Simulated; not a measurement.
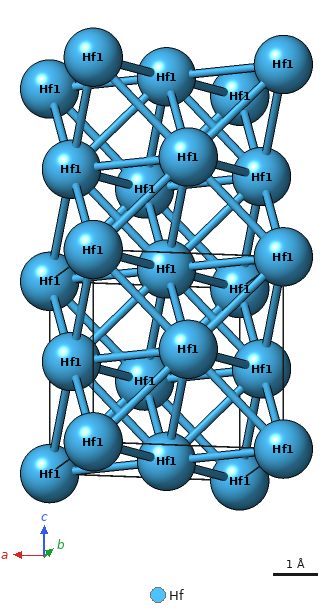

Reference structure: a symmetric starting cell of Hf. The picture is a ball-and-stick view of the conventional cell (4 times the calculation's cell), repeated 1 × 1 × 2 with one cell outlined, seen from a free direction. Lengths and directions refer to the drawn axes.

Computed with DFT PBE, scalar-relativistic, plane waves, PAW. Set-up: plane-wave cutoff 420 eV; k-point mesh 16 × 16 × 16; occupations gaussian; smearing width 0.1 eV; no spin polarisation.

Change: All lengths are scaled by −0.5 % (volume −1.4 %), the atoms keeping their fractional coordinates. No relaxation follows. The starting cell wasn't computed here and needn't be at equilibrium, so pressure and forces aren't due to the change alone.

What is the effect?

Answer. The pressure is 4.8 GPa (not all of it need come from the change, since the unchanged cell can be under pressure at this level too). All forces vanish by symmetry. Among the bonded contacts that change: Hf–Hf 3.140 → 3.124 Å. The space group stays Fm-3m (No. 225).

Time and hardware: the PBE single point behind this needed 1.9 s of wall time on one thread (processor not recorded). The command was `dft run input.yaml --threads 1 --pin off --max-ram 1331MiB --backend cpu --events-out ev --progress --plain --runs-dir out`. The program was a development build.
